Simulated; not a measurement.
System: MgO, space group Fm-3m (No. 225).

Structure:
```xyz
4
Lattice="0.0000 -2.1269 -2.1269 0.0000 2.1269 -2.1269 4.2538 0.0000 0.0000" Properties=species:S:1:pos:R:3 pbc="T T T"
Mg    2.1269    0.0000   -2.1269
Mg    0.0000    0.0000    0.0000
O     0.0000    0.0000   -2.1269
O     2.1269    0.0000    0.0000
```

Displacement pattern for amplitude 1 (x, y, z for each atom, in the order of the cell):
| atom | x | y | z |
| --- | --- | --- | --- |
| Mg1 | 0.00 | 1.00 | 0.00 |
| Mg2 | 0.00 | −1.00 | 0.00 |
| O3 | 0.00 | −0.49 | 0.00 |
| O4 | 0.00 | 0.49 | 0.00 |

Computed with an electronic-structure code: a normal mode of the cell frozen into a crystal at growing amplitude, by plane-wave density functional theory with PAW datasets, free energies less that of the undisturbed cell; scalar-relativistic. Level: PBE, no spin polarisation.

- wave cutoff: 420 eV
- k mesh: 8×8×6
- occupations: Gaussian
- smearing width: 0.05 eV
- k shift: (0, 0, 0) (mesh steps)
- start: relaxed

The points at mode amplitude −0.225, −0.075, 0.15 and 0.3 follow from computed ones by symmetry.

Describe the result: the energy change and force along the mode against mode amplitude. The mode amplitude takes the values −0.3000, −0.2250, −0.1500, −0.0750, 0.0000, 0.0375, 0.0750, 0.1125, 0.1500, 0.1875, 0.2250, 0.2625, 0.3000 Å.

The energy rises on both sides of the starting structure, which is therefore the lowest of these points. The energy change is 752.7 meV/cell at mode amplitude −0.3000 Å and 752.7 meV/cell at 0.3000 Å; the lowest computed point is at mode amplitude 0.0000 Å (0.0 meV/cell). The force along the mode falls from 5.2 eV/Å at mode amplitude −0.3000 Å to −5.2 eV/Å at 0.3000 Å, and changes sign near 0.000 Å. The harmonic force constant k (E = k x²/2 near the start) is 16.2 eV/Å². The phonon wavenumber is 280 cm⁻¹.

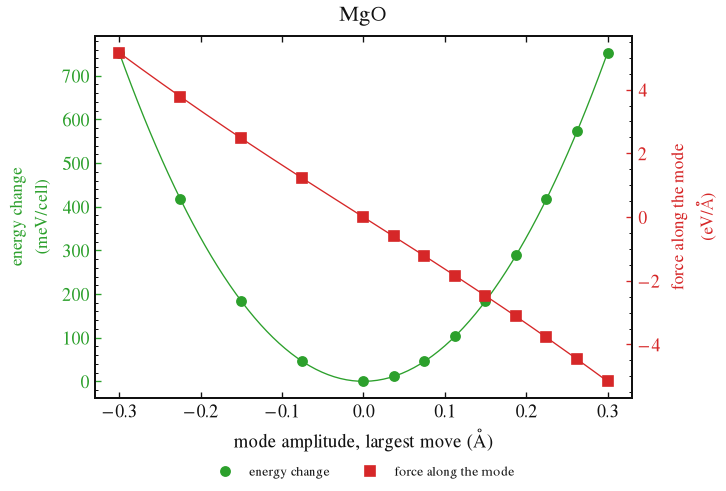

Timing: 9 of the runs behind this (PBE single point; inputs of 4 atoms) needed 1.2 to 2.1 s of wall time each (median 1.3 s), on 2 threads of virtual AMD Turin (Zen 5). Launch command: `dft run input.yaml --threads 2 --pin off --max-ram 5120MiB --backend cpu --events-out ev --progress --plain --runs-dir out`. The hosts were shared, and the program was a development build.
